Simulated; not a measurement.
## Electronic structure of Si24C24F (cell charge −1, with a compensating background) (cell with a defect) in real space

Input

```
crystal:
  lattice:
    - [3.0919365161, 5.3553911397, 5.0742922929]
    - [-6.1838730322, 0.0, 5.0742922929]
    - [3.0919365161, -5.3553911397, 5.0742922929]
  atoms:
    - { symbol: Si, position: [0.3339618959, 0.6671294715, 0.4987944152] }
    - { symbol: Si, position: [0.6635587524, 1.0001263344, 0.8331542501] }
    - { symbol: Si, position: [0.5062824337, 0.8321438664, 0.168668491] }
    - { symbol: Si, position: [0.4987944152, 0.3339618959, 0.6671294715] }
    - { symbol: Si, position: [0.3344780157, 0.1679375082, 1.0003083991] }
    - { symbol: Si, position: [0.6671294715, 0.4987944152, 0.3339618959] }
    - { symbol: Si, position: [1.0001263344, 0.8331542501, 0.6635587524] }
    - { symbol: Si, position: [0.8331542501, 0.6635587524, 1.0001263344] }
    - { symbol: Si, position: [0.1679375082, 1.0003083991, 0.3344780157] }
    - { symbol: Si, position: [0.8321438664, 0.168668491, 0.5062824337] }
    - { symbol: Si, position: [0.168668491, 0.5062824337, 0.8321438664] }
    - { symbol: Si, position: [1.0003083991, 0.3344780157, 0.1679375082] }
    - { symbol: Si, position: [0.499868629, 0.668151323, 0.8334258392] }
    - { symbol: Si, position: [0.8368114375, 1.0004428547, 0.1659647277] }
    - { symbol: Si, position: [0.668151323, 0.8334258392, 0.499868629] }
    - { symbol: Si, position: [0.6639317124, 0.3335912924, 0.9996244702] }
    - { symbol: Si, position: [0.5014363065, 0.1662291154, 0.3331831345] }
    - { symbol: Si, position: [0.8334258392, 0.499868629, 0.668151323] }
    - { symbol: Si, position: [0.1659647277, 0.8368114375, 1.0004428547] }
    - { symbol: Si, position: [0.9996244702, 0.6639317124, 0.3335912924] }
    - { symbol: Si, position: [0.3335912924, 0.9996244702, 0.6639317124] }
    - { symbol: Si, position: [1.0004428547, 0.1659647277, 0.8368114375] }
    - { symbol: Si, position: [0.3331831345, 0.5014363065, 0.1662291154] }
    - { symbol: Si, position: [0.1662291154, 0.3331831345, 0.5014363065] }
    - { symbol: C, position: [0.4596639384, 0.7915757072, 0.6237377792] }
    - { symbol: C, position: [0.7804025138, 0.1279130742, 0.9550981029] }
    - { symbol: C, position: [0.6277869092, 0.9581606691, 0.2931179847] }
    - { symbol: C, position: [0.6237377792, 0.4596639384, 0.7915757072] }
    - { symbol: C, position: [0.4576742061, 0.2930713005, 0.1260891193] }
    - { symbol: C, position: [0.7915757072, 0.6237377792, 0.4596639384] }
    - { symbol: C, position: [0.1279130742, 0.9550981029, 0.7804025138] }
    - { symbol: C, position: [0.9550981029, 0.7804025138, 0.1279130742] }
    - { symbol: C, position: [0.2930713005, 0.1260891193, 0.4576742061] }
    - { symbol: C, position: [0.9581606691, 0.2931179847, 0.6277869092] }
    - { symbol: C, position: [0.2931179847, 0.6277869092, 0.9581606691] }
    - { symbol: C, position: [0.1260891193, 0.4576742061, 0.2930713005] }
    - { symbol: C, position: [0.2918778606, 0.4599364444, 0.6241825371] }
    - { symbol: C, position: [0.6262463127, 0.7906469404, 0.9579422659] }
    - { symbol: C, position: [0.4599364444, 0.6241825371, 0.2918778606] }
    - { symbol: C, position: [0.4559841391, 0.1248690552, 0.7899825369] }
    - { symbol: C, position: [0.3027183823, 0.954726795, 0.128088121] }
    - { symbol: C, position: [0.6241825371, 0.2918778606, 0.4599364444] }
    - { symbol: C, position: [0.9579422659, 0.6262463127, 0.7906469404] }
    - { symbol: C, position: [0.7899825369, 0.4559841391, 0.1248690552] }
    - { symbol: C, position: [0.1248690552, 0.7899825369, 0.4559841391] }
    - { symbol: C, position: [0.7906469404, 0.9579422659, 0.6262463127] }
    - { symbol: C, position: [0.128088121, 0.3027183823, 0.954726795] }
    - { symbol: C, position: [0.954726795, 0.128088121, 0.3027183823] }
    - { symbol: F, position: [0.0448581845, 0.0448581845, 0.0448581845] }
  host:
    lattice:
      - [3.0919365161, 0.0, 0.0]
      - [-1.545968258, 2.6776955698, 0.0]
      - [0.0, 0.0, 5.0742922929]
    atoms:
      - { symbol: Si, position: [0.3333333333, 0.6666666667, 0.4995817072] }
      - { symbol: Si, position: [0.6666666667, 0.3333333333, 0.9995817072] }
      - { symbol: C, position: [0.3333333333, 0.6666666667, 0.8754182928] }
      - { symbol: C, position: [0.6666666667, 0.3333333333, 0.3754182928] }
total_charge: -1
basis:
  ecutwfc: 420
  xc_grid: 2
kpoints:
  mp_grid: { grid: [2, 2, 2], shift: [0.5, 0.5, 0.5] }
hamiltonian:
  xc: pbe
scf:
  occupations: { method: gaussian, width: 0.01 }
output:
  forces: true
  stress: false
  eigenvalues: true
  charged_corrections:
    defect_position: [0.05555556, 0.05555556, 0.05555556]
    epsilon: [[10.2148, 0.0, 0.0], [0.0, 10.2148, 0.0], [0.0, 0.0, 11.3838]]
  write_density: true
  write_potential: true
  elf: true
  volumetric_format: npy
relax:
  adjacent_minimum: "off"
  f_tol: 0.025
  max_steps: 45
```

Run with:

```sh
dft run input.yaml --threads 4 --pin off --max-ram 6144MiB --backend cpu --events-out ev --progress --plain --runs-dir out
```

The fields are those of the relaxed geometry.

Method: DFT PBE, scalar-relativistic, plane waves, PAW.

In a PAW calculation such maps are meaningful between the atoms, not at the nuclei.

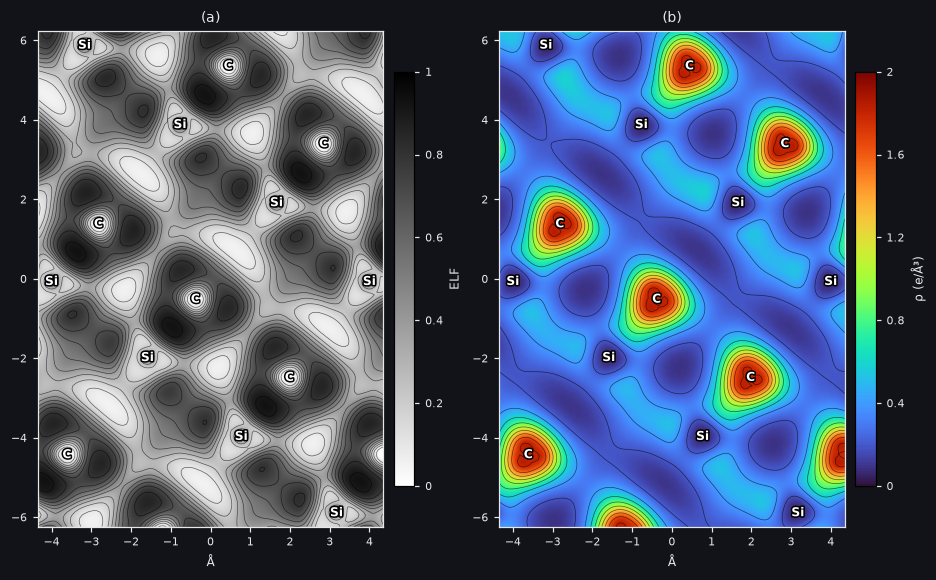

Figure 1. (a) ELF; (b) valence electron density on the (101̄) plane of the calculation cell.

> What do the fields say about this system?

The section cuts through Si and C sites. Atoms just off the plane (Si, 0.9 Å away and C, 0.9 Å away) can leave unmarked features too. Si–C (1.87 Å): ρ at the midpoint is about 0.92 e/Å³; the ELF peaks at about 0.95 between the atoms: a covalent bond. Si–C (1.90 Å): ρ is about 0.86 e/Å³ halfway; the ELF peaks at about 0.95 between the atoms, as expected for a covalent bond. Between the atoms the lowest density in this plane is 0.09 e/Å³.

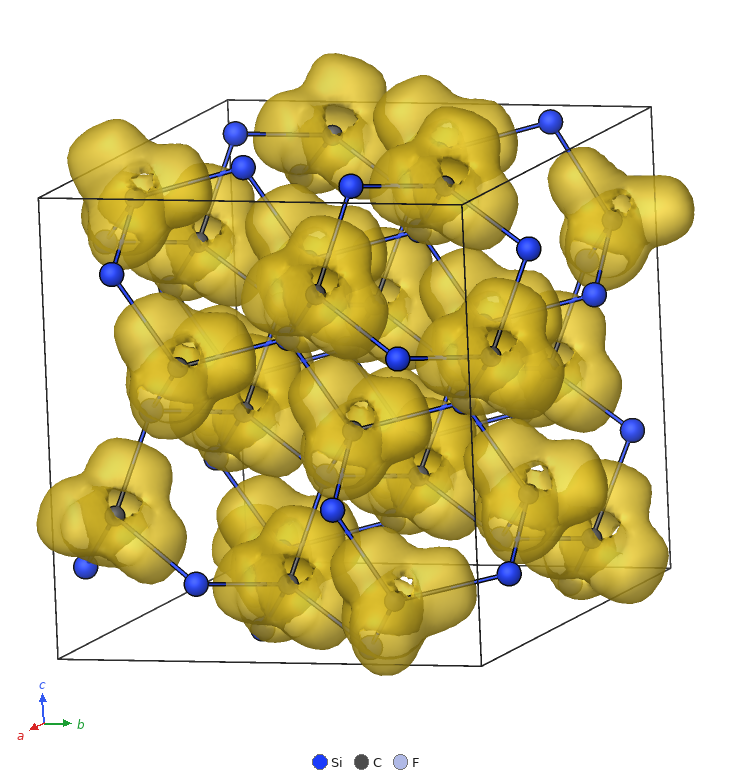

Figure 2. Isosurface of the electron localisation function at 0.7 (yellow), seen slightly off an axis. Core shells and regions of very low density are left out. Sticks mark near contacts.

> Describe the localisation domains.

At this value the surface marks out 24 regions on C in which the atom's valence shell and bonds are merged and one region wrapped around F (its valence shell), counted in one cell of 49 atoms. Regions shared between cells count once.


Si–C (1.85 Å): the ELF peaks at about 0.95 between the atoms (a covalent bond). Si–F (1.88 Å): the ELF peaks at about 0.80 in the valence shell of F, 0.6 Å from its nucleus, and is about 0.50 at the midpoint.

> Does the calculation make it a metal, or give it a gap?

It is gapped, with a Kohn–Sham gap of 2.7 eV on the k-point mesh, an upper bound to the gap of this method.

Run time: a run of the PBE relaxation behind this (49 atoms in its input) needed 26 s of wall time on 4 threads of Arm Neoverse V1, with a peak memory of 1 GiB. The machine was shared, so the time is rough. The program was a development build.
